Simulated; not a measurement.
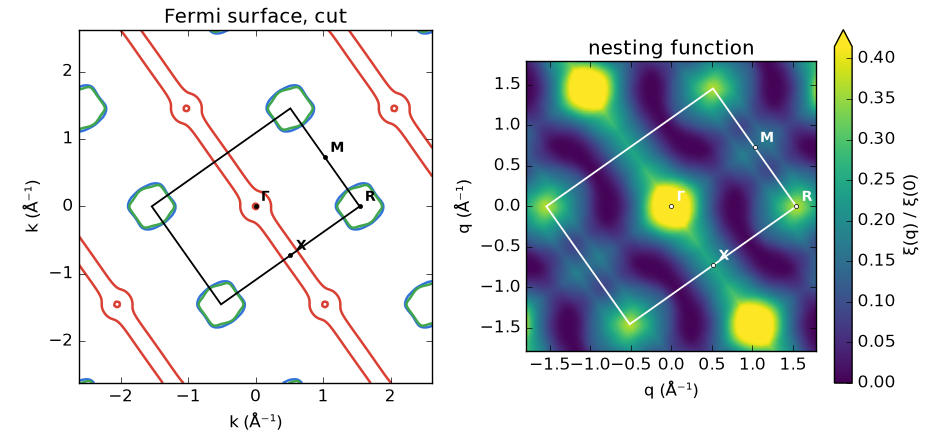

Ni3Ge (space group Pm-3m, No. 221): a cut of the Fermi surface and the nesting function ξ(q) = Σ δ(ε_k) δ(ε_k+q) over all sheets (each δ a Gaussian as wide as the level changes between mesh points, at least 0.03 eV; heights depend on it), both in the plane through Γ, R and M.

Level of theory: DFT PBE, spin-orbit coupling, plane waves, PAW; levels and slopes on a dense k mesh at the converged density. Non-magnetic. With an inversion centre and no moment every band is doubly degenerate; a pair is shown and named once. The levels come from a k mesh of 28×28×28 points. Unrelaxed database geometry (residual pressure 8 GPa). The cell comes from a database of computed structures, not from a measurement.

> Where does the nesting function have its highest maximum apart from q = 0?

The highest maximum lies at R, at q = (−0.50, −0.50, −0.50) in units of the primitive reciprocal vectors. It reaches 0.38 of the value at q = 0, against a mean of 0.12. A peak of ξ alone doesn't prove an instability there.

Necks and pockets thinner than about two mesh steps aren't resolved, so separate pockets may in truth be joined.

Cost: the run behind this (4 atoms in its input) took 5.4 min of wall time on one thread of Intel Xeon 6975P-C (Granite Rapids). Command: `dft run input.yaml --threads 1 --pin off --max-ram 3072MiB --backend cpu --events-out ev --progress --plain --runs-dir out`. The host was shared, and the program was a development build.
